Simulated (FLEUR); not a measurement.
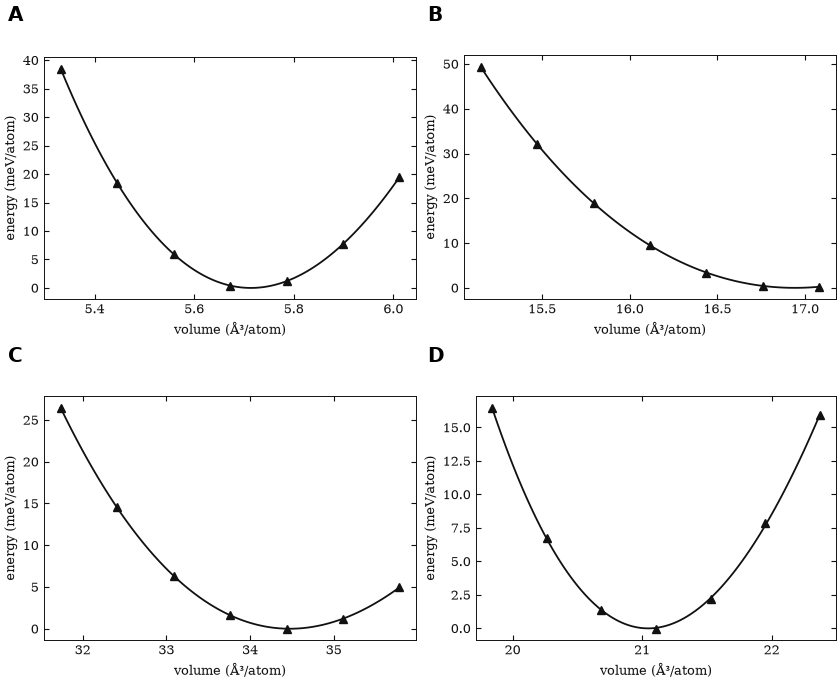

Each panel shows the energy against volume for one of these solids: Al, Im-3m (No. 229); C, P6_3/mmc (No. 194); GeAs, I4mm (No. 107); MgTe, F-43m (No. 216).

How it was computed, with FLEUR MaX-R8.1 (later development tree): all-electron LAPW DFT, no spin polarisation; energies at scaled volumes of the given cell, shape and fractions fixed, counted from the fit's minimum, third-order Birch-Murnaghan fit. Level: PBE.

Question: Which panel belongs to which solid?

Answer: A is C (energy from 0.40 meV/atom to 38.53 meV/atom, V0 5.714 Å³/atom, B0 434 GPa); B is Al (energy from 0.25 meV/atom to 49.43 meV/atom, V0 16.94 Å³/atom, B0 69.5 GPa); C is MgTe (energy from −0.01 meV/atom to 26.49 meV/atom, V0 34.48 Å³/atom, B0 33.9 GPa); D is GeAs (energy from −0.04 meV/atom to 16.45 meV/atom, V0 21.05 Å³/atom, B0 68.6 GPa).

For C, limits of the calculation: the atomic fractions, and in a volume scan the shape, are frozen while scaling, which makes layered, chain and framework solids too stiff.

For GeAs, limits of the calculation: the atomic fractions, and in a volume scan the shape, are frozen while scaling, which makes layered, chain and framework solids too stiff.
